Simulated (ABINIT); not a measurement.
**Optical-spectrum calculation, with input and output: PtSe2 (part 2 of 2)**

The same run, continued: PtSe2 (P-3m1, 3 atoms in the cell); Kohn-Sham DFT of a periodic cell, PBEsol, PseudoDojo NC SR PBEsol v0.4.1 standard, no spin polarisation (ABINIT 10.8.3); cutoff 1061.24 eV, 8×8×6 k-mesh, fermi-dirac of 0.05 eV. The structure derives from an entry of the Crystallography Open Database.

### Log, continued
```
 cartesian forces (eV/Angstrom) at end:
    1      0.00000000000000     0.00000000000000     0.00000000000000
    2      0.00000000000000     0.00000000000000    -0.29589822855362
    3     -0.00000000000000    -0.00000000000000     0.29589822855362
 frms,max,avg= 1.3948776E-01 2.9589823E-01   0.000E+00  0.000E+00  0.000E+00 e/A
 length scales=  7.037340092881  7.037340092881  9.565793649345 bohr
              =  3.724000000000  3.724000000000  5.062000000000 angstroms
 Fermi (or HOMO) energy (hartree) =   0.29596   Average Vxc (hartree)=  -0.42995
 Eigenvalues (hartree) for nkpt=  45  k points:
 kpt#   1, nband= 30, wtk=  0.00521, kpt=  0.0000  0.0000  0.0833 (reduced coord)
  -3.36872   -1.68322   -1.68322   -1.68007   -1.49168   -1.49168   -1.49160   -1.49160
  -1.49085   -1.49085   -1.49067   -1.49067   -1.49046   -1.49045   -0.28249   -0.18152
   0.03321    0.05633    0.05633    0.14737    0.14737    0.20017    0.25451    0.25451
   0.30335    0.35070    0.35070    0.42537    0.45209    0.56029
      occupation numbers for kpt#   1
   2.00000    2.00000    2.00000    2.00000    2.00000    2.00000    2.00000    2.00000
   2.00000    2.00000    2.00000    2.00000    2.00000    2.00000    2.00000    2.00000
   2.00000    2.00000    2.00000    2.00000    2.00000    2.00000    2.00000    2.00000
   0.03512    0.00000    0.00000    0.00000    0.00000    0.00000
 prteigrs : prtvol=0 or 1, do not print more k-points.

--- !EnergyTerms
iteration_state     : {dtset: 1, }
comment             : Components of total free energy in Hartree
kinetic             :  1.94110227375008E+02
hartree             :  9.85334052505150E+01
xc                  : -7.16066206222138E+01
Ewald energy        : -2.18950086029489E+02
psp_core            :  1.03465122733885E+01
local_psp           : -2.88011959878673E+02
non_local_psp       : -9.72408570539738E+01
internal            : -3.72819378685438E+02
'-kT*entropy'       : -1.97049338510815E-04
total_energy        : -3.72819575734776E+02
total_energy_eV     : -1.01449374753818E+04
band_energy         : -4.49994198261774E+01
...

 Cartesian components of stress tensor (hartree/bohr^3)
  sigma(1 1)= -6.83782993E-05  sigma(3 2)=  0.00000000E+00
  sigma(2 2)= -6.83783002E-05  sigma(3 1)=  0.00000000E+00
  sigma(3 3)= -1.21078085E-05  sigma(2 1)=  0.00000000E+00

-Cartesian components of stress tensor (GPa)         [Pressure=  1.4599E+00 GPa]
- sigma(1 1)= -2.01175902E+00  sigma(3 2)=  0.00000000E+00
- sigma(2 2)= -2.01175905E+00  sigma(3 1)=  0.00000000E+00
- sigma(3 3)= -3.56224023E-01  sigma(2 1)=  0.00000000E+00

================================================================================
== DATASET  2 ==================================================================

--- !DatasetInfo
iteration_state: {dtset: 2, }
dimensions: {natom: 3, nkpt: 45, mband: 41, nsppol: 1, nspinor: 1, nspden: 1, mpw: 4794, }
cutoff_energies: {ecut:  39.0, pawecutdg:  -1.0, }
electrons: {nelect:   5.00000000E+01, charge:   0.00000000E+00, occopt:   3.00000000E+00, tsmear:   1.83747000E-03, }
meta: {optdriver: 0, ionmov: 0, optcell: 0, iscf: -3, paral_kgb: 0, }
...

 mkfilename : getden/=0, take file _DEN from output of DATASET   1.

 Real(R)+Recip(G) space primitive vectors, cartesian coordinates (Bohr,Bohr^-1):
 R(1)=  7.0373401  0.0000000  0.0000000  G(1)=  0.1420991  0.0820410  0.0000000
 R(2)= -3.5186700  6.0945153  0.0000000  G(2)=  0.0000000  0.1640820  0.0000000
 R(3)=  0.0000000  0.0000000  9.5657936  G(3)=  0.0000000  0.0000000  0.1045392
 Unit cell volume ucvol=  4.1026902E+02 bohr^3
 Angles (23,13,12)=  9.00000000E+01  9.00000000E+01  1.20000000E+02 degrees

 getcut: wavevector=  0.0000  0.0000  0.0000  ngfft=  40  40  54
         ecut(hartree)=     39.000   => boxcut(ratio)=   2.00805
--------------------------------------------------------------------------------

================================================================================

--- !BeginCycle
iteration_state: {dtset: 2, }
solver: {iscf: -3, nstep: 120, nline: 4, wfoptalg: 0, }
tolerances: {tolwfr: 1.00E-12, }
...

     iter   Etot(hartree)      deltaE(h)  residm     vres2
 Non-SCF case, kpt    1 (  0.00000  0.00000  0.08333), residuals and eigenvalues=
  5.92E-13  1.88E-13  3.83E-13  5.87E-13  2.58E-13  8.42E-13  1.25E-13  1.78E-13
  8.46E-14  7.92E-13  1.59E-13  8.46E-13  6.36E-13  4.19E-13  9.59E-13  7.20E-13
  3.68E-13  8.54E-13  5.53E-13  4.84E-13  5.25E-13  9.12E-13  3.42E-13  4.34E-13
  4.18E-13  4.61E-13  4.26E-13  8.94E-13  6.87E-13  7.69E-13  6.41E-13  2.79E-13
  9.87E-13  6.57E-13  4.45E-13  3.49E-13  6.78E-13  3.08E-13  2.00E-11  6.66E-13
  8.27E-13
 -3.3687E+00 -1.6832E+00 -1.6832E+00 -1.6801E+00 -1.4917E+00 -1.4917E+00
 -1.4916E+00 -1.4916E+00 -1.4909E+00 -1.4909E+00 -1.4907E+00 -1.4907E+00
 -1.4905E+00 -1.4905E+00 -2.8249E-01 -1.8152E-01  3.3208E-02  5.6325E-02
  5.6325E-02  1.4737E-01  1.4737E-01  2.0017E-01  2.5451E-01  2.5451E-01
  3.0335E-01  3.5070E-01  3.5070E-01  4.2537E-01  4.5209E-01  5.6029E-01
  5.6029E-01  7.2548E-01  7.2548E-01  7.2631E-01  7.2885E-01  7.5201E-01
  7.5201E-01  7.8866E-01  7.8866E-01  7.9734E-01  8.0005E-01
 prteigrs : prtvol=0 or 1, do not print more k-points.

--- !ResultsGS
iteration_state: {dtset: 2, }
comment   : Summary of ground state results
lattice_vectors:
- [  7.0373401,   0.0000000,   0.0000000, ]
- [ -3.5186700,   6.0945153,   0.0000000, ]
- [  0.0000000,   0.0000000,   9.5657936, ]
lattice_lengths: [   7.03734,    7.03734,    9.56579, ]
lattice_angles: [ 90.000,  90.000, 120.000, ] # degrees, (23, 13, 12)
lattice_volume:   4.1026902E+02
convergence: {deltae:  0.000E+00, res2:  0.000E+00, residm:  9.998E-13, diffor:  0.000E+00, }
etotal    :  -3.72819576E+02
entropy   :   0.00000000E+00
fermie    :   2.95957092E-01
cartesian_stress_tensor: null
pressure_GPa: null
xred      :
- [  0.0000E+00,   0.0000E+00,   0.0000E+00, Pt]
- [  6.6667E-01,   3.3333E-01,   7.5000E-01, Se]
- [  3.3333E-01,   6.6667E-01,   2.5000E-01, Se]
cartesian_forces: null
force_length_stats: {min: null, max: null, mean: null, }
...

 Integrated electronic density in atomic spheres:
 ------------------------------------------------
 Atom  Sphere_radius  Integrated_density
    1        2.00000         14.49283586
    2        2.00000         13.20851840
    3        2.00000         13.20851840
================================================================================

 ----iterations are completed or convergence reached----

 Mean square residual over all n,k,spin=   51.907E-14; max=  99.980E-14
 reduced coordinates (array xred) for    3 atoms
       0.000000000000      0.000000000000      0.000000000000
       0.666666666667      0.333333333333      0.750000000000
       0.333333333333      0.666666666667      0.250000000000

 cartesian coordinates (angstrom) at end:
    1      0.00000000000000     0.00000000000000     0.00000000000000
    2      1.86200000000000     1.07502620125040     3.79650000000000
    3      0.00000000000000     2.15005240250080     1.26550000000000
 length scales=  7.037340092881  7.037340092881  9.565793649345 bohr
              =  3.724000000000  3.724000000000  5.062000000000 angstroms
 Eigenvalues (hartree) for nkpt=  45  k points:
 kpt#   1, nband= 41, wtk=  0.00521, kpt=  0.0000  0.0000  0.0833 (reduced coord)
  -3.36872   -1.68322   -1.68322   -1.68007   -1.49168   -1.49168   -1.49160   -1.49160
  -1.49085   -1.49085   -1.49067   -1.49067   -1.49046   -1.49045   -0.28249   -0.18152
   0.03321    0.05633    0.05633    0.14737    0.14737    0.20017    0.25451    0.25451
   0.30335    0.35070    0.35070    0.42537    0.45209    0.56029    0.56029    0.72548
   0.72548    0.72631    0.72885    0.75201    0.75201    0.78866    0.78866    0.79734
   0.80005
      occupation numbers for kpt#   1
   2.00000    2.00000    2.00000    2.00000    2.00000    2.00000    2.00000    2.00000
   2.00000    2.00000    2.00000    2.00000    2.00000    2.00000    2.00000    2.00000
   2.00000    2.00000    2.00000    2.00000    2.00000    2.00000    2.00000    2.00000
   0.03512    0.00000    0.00000    0.00000    0.00000    0.00000    0.00000    0.00000
   0.00000    0.00000    0.00000    0.00000    0.00000    0.00000    0.00000    0.00000
   0.00000
 prteigrs : prtvol=0 or 1, do not print more k-points.

--- !EnergyTerms
iteration_state     : {dtset: 2, }
comment             : Components of total free energy in Hartree
kinetic             :  1.94110226516254E+02
hartree             :  9.85334052505150E+01
xc                  : -7.16066206222138E+01
Ewald energy        : -2.18950086029489E+02
psp_core            :  1.03465122733885E+01
local_psp           : -2.88011959878673E+02
non_local_psp       : -9.72408563210669E+01
internal            : -3.72819378811285E+02
'-kT*entropy'       : -1.97049340986456E-04
total_energy        : -3.72819575860626E+02
...

--- !EnergyTermsDC
iteration_state     : {dtset: 2, }
comment             : '"Double-counting" decomposition of free energy'
band_energy         : -4.49994198377635E+01
Ewald energy        : -2.18950086029489E+02
psp_core            :  1.03465122733885E+01
xc_dc               : -1.19216385091584E+02
internal            : -3.72819378685448E+02
'-kT*entropy'       : -1.97049340986456E-04
total_energy_dc     : -3.72819575734789E+02
...

================================================================================
== DATASET  3 ==================================================================

--- !DatasetInfo
iteration_state: {dtset: 3, }
dimensions: {natom: 3, nkpt: 45, mband: 37, nsppol: 1, nspinor: 1, nspden: 1, mpw: 4794, }
cutoff_energies: {ecut:  39.0, pawecutdg:  -1.0, }
electrons: {nelect:   5.00000000E+01, charge:   0.00000000E+00, occopt:   3.00000000E+00, tsmear:   1.83747000E-03, }
meta: {optdriver: 8, wfk_task: 7, }
...

 mkfilename : getwfk/=0, take file _WFK from output of DATASET   2.

--------------------------------------------------------------------------------

 Computation of velocity matrix elements (DDK)

 Parameters extracted from the Abinit header:
    ecut:     39.0
    nkpt:    384
    mband:   41
    nsppol:  1
    nspinor: 1
    useylm:  0
    inclvkb: 2
    bmin: 1, bmax: 41
    Computing diagonal and off-diagonal matrix elements
    Between band index bmin: 1, bmax: 41

== END DATASET(S) ==============================================================
================================================================================

 -outvars: echo values of variables after computation  --------
            acell      7.0373400929E+00  7.0373400929E+00  9.5657936493E+00 Bohr
           etotal1    -3.7281957573E+02
           etotal2    -3.7281957573E+02
           etotal3     0.0000000000E+00
            fcart1     8.1626150415E-28  4.7126879914E-28  2.8912057933E-19
                       5.1016344009E-28  6.4799459882E-28 -5.7543043848E-03
                      -1.3264249442E-27 -1.1192633980E-27  5.7543043848E-03
            fcart3     0.0000000000E+00  0.0000000000E+00  0.0000000000E+00
                       0.0000000000E+00  0.0000000000E+00  0.0000000000E+00
                       0.0000000000E+00  0.0000000000E+00  0.0000000000E+00
            rprim      1.0000000000E+00  0.0000000000E+00  0.0000000000E+00
                      -5.0000000000E-01  8.6602540380E-01  0.0000000000E+00
                       0.0000000000E+00  0.0000000000E+00  1.0000000000E+00
           strten1    -6.8378299293E-05 -6.8378300197E-05 -1.2107808454E-05
                       0.0000000000E+00  0.0000000000E+00  0.0000000000E+00
           strten3     0.0000000000E+00  0.0000000000E+00  0.0000000000E+00
                       0.0000000000E+00  0.0000000000E+00  0.0000000000E+00
           xangst      0.0000000000E+00  0.0000000000E+00  0.0000000000E+00
                       1.8620000000E+00  1.0750262013E+00  3.7965000000E+00
                       3.7704482821E-17  2.1500524025E+00  1.2655000000E+00
             xred      0.0000000000E+00  0.0000000000E+00  0.0000000000E+00
                       6.6666666667E-01  3.3333333333E-01  7.5000000000E-01
                       3.3333333333E-01  6.6666666667E-01  2.5000000000E-01
 Calculation completed.
```

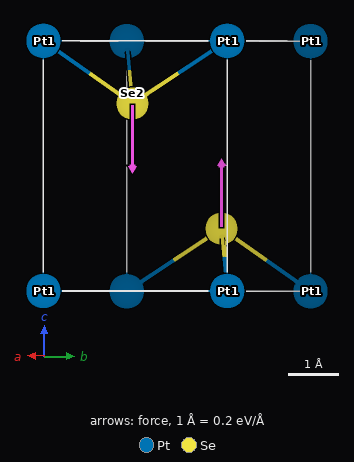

Fig. 1: Forces on the atoms as pink arrows (ball-and-stick view of the cell of the calculation, seen at an oblique angle; atoms are numbered from 1 in the order of the input). The largest act on Se2, Se3 (0.30 eV/Å). The geometry is not a stationary point of this energy.

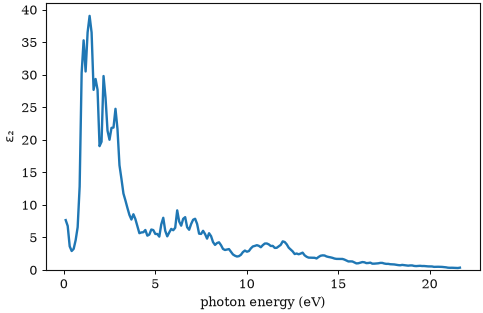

Fig. 2: Imaginary part of the dielectric function (first component that the program prints). The highest peak, 39.1, lies at 1.42 eV.

The run was set up as follows.

### Input file
```
ndtset 3

pp_dirpath "./"
pseudos "Pt.upf, Se.upf"

acell 3.724 3.724 5.062 Angstrom
rprim
     1.0000000000     0.0000000000     0.0000000000
    -0.5000000000     0.8660254038     0.0000000000
     0.0000000000     0.0000000000     1.0000000000
ntypat 2
znucl 78 34
natom 3
typat 1 2 2
xred
            0.0            0.0            0.0
            2/3            1/3            3/4
            1/3            2/3            1/4

ecut 1061.244064 eV

ngkpt 8 8 6
nshiftk 1
shiftk 0.0 0.0 0.5
istwfk *1

ixc -116133

occopt 3
tsmear 0.00183747

nstep 80

iomode 3
prteig 0
prtebands 0

nband1 30
tolvrs1 1.0e-12
prtden1 1
prtwf1 0
kptopt1 1

iscf2 -3
getden2 1
nband2 41
nbdbuf2 4
tolwfr2 1.0e-12
nstep2 120
prtden2 0
kptopt2 1

optdriver3 8
wfk_task3 "wfk_optics_fullbz"
getwfk3 2
nband3 37
kptopt3 1
prtevk3 1
inclvkb3 2
```

### File optic.abi
```
&FILES
 ddkfile_1 = 'runo_DS3_1_EVK.nc',
 ddkfile_2 = 'runo_DS3_2_EVK.nc',
 ddkfile_3 = 'runo_DS3_3_EVK.nc',
 wfkfile = 'runo_DS3_WFK.nc'
/
&PARAMETERS
 broadening = 0.003675,
 domega = 0.002,
 maxomega = 0.8,
 scissor = 0.000000,
 tolerance = 0.002
/
&COMPUTATIONS
 num_lin_comp = 2,
 lin_comp = 11,33,
 num_nonlin_comp = 0
/
```

Launched with:
```bash
mpirun --bind-to none -np 4 abinit run.abi > log 2>&1
optic optic.abi > optic.log 2>&1
```

### Key numbers

| quantity | value |
| --- | --- |
| outcome | converged |
| space group (tolerance 0.01 Å) | P-3m1 (164) |
| electrons treated | 50 |
| free energy | −10144.9375 eV |
| Fermi energy of the self-consistent step | 8.053 eV |
| gap on the k-point mesh | none (metallic) |
| pressure | 1.46 GPa |
| largest force (length of the vector) | 0.296 eV/Å |
| hardware | 4 threads of Intel Xeon (Granite Rapids), 16 GiB of memory available, shared host |

### Notes

Further notes kept with the run: Slow version without MPI-IO support. Processors send data to master. Points of doubt noted for this run: no intraband term. Spin–orbit coupling is left out, which matters for Pt.
